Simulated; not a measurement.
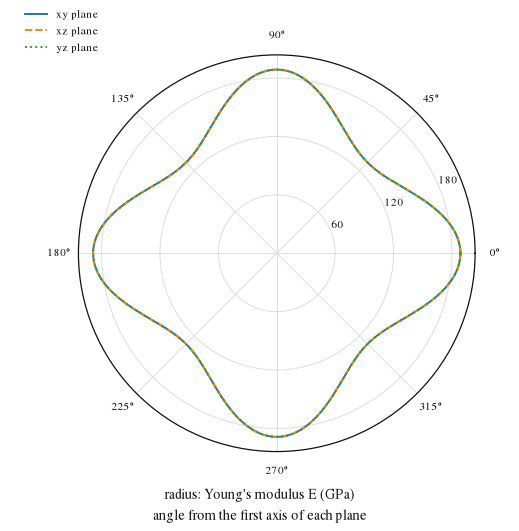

The picture above shows the Young's modulus as a function of direction in the xy, xz and yz planes.

Calculation: plane-wave DFT, no spin polarisation; elastic constants in Voigt order on the axes of the given cell. Level: PBEsol.

For which of these solids was it computed?
A. Ga₂AsP, R3m (No. 160), 21.5 Å³/atom
B. Li₂O, Fm-3m (No. 225), 8.4 Å³/atom
C. InSe, C2/m (No. 12), 28.6 Å³/atom

B, Li₂O: E along x, y, z: 189, 189, 189 GPa. The others give: Ga₂AsP, E along x, y, z: 123, 123, 143 GPa; InSe, E along x, y, z: 37.9, 42.5, 1.77 GPa.

For Li₂O, limits of the calculation: cell stressed by over 3 GPa.

Timing: 3 timed runs behind this (PBEsol elastic-constant) needed 1.5 s to 9.2 min of wall time each, on 2 threads of Arm Neoverse V1 or Intel Xeon Platinum 8488C (Sapphire Rapids). Shared hosts; development build.
